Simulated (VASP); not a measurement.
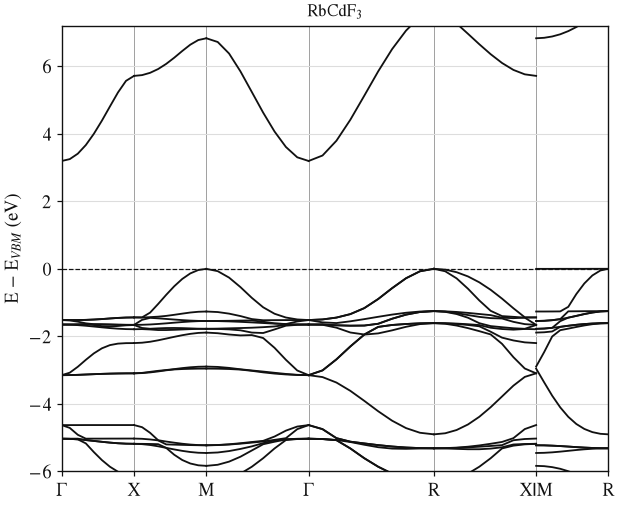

Describe the figure.

Band structure of cubic perovskite-type RbCdF$_{3}$, space group Pm-3m, 5 atoms in the cell (cubic a = 4.425 Å). Level of theory: PBE, VASP PAW PBE potentials, release 64 (Cd, Rb_sv, F), no spin polarisation, no spin-orbit coupling, 5×5×5 k mesh, 520 eV cutoff, Fermi-Dirac smearing of 0.05 eV; code VASP 6.6.1. Energies are counted from the top of the valence band.

A wide-gap semiconductor or insulator. The gap along this path is 3.19 eV and indirect, from the valence-band top at R to the conduction-band bottom at Γ; the smallest direct gap is 4.71 eV, at Γ. Two bands meet at the valence-band top at R: it is doubly degenerate (spin aside). The direct gaps are 4.71 eV at Γ, 7.15 eV at X and 6.83 eV at M.

LDA, GGA and most meta-GGA functionals understate gaps. The cell comes from a database of computed structures, and whether it is the stable form of this composition wasn't checked.

The PBE band structure behind this (5 atoms in its input) took 97 s (wall time) on one MPI rank of Intel Xeon Platinum 8259CL (Skylake/Cascade Lake). Command: `mpirun -np 1 vasp_std > vasp.out`. The host was shared with other jobs.
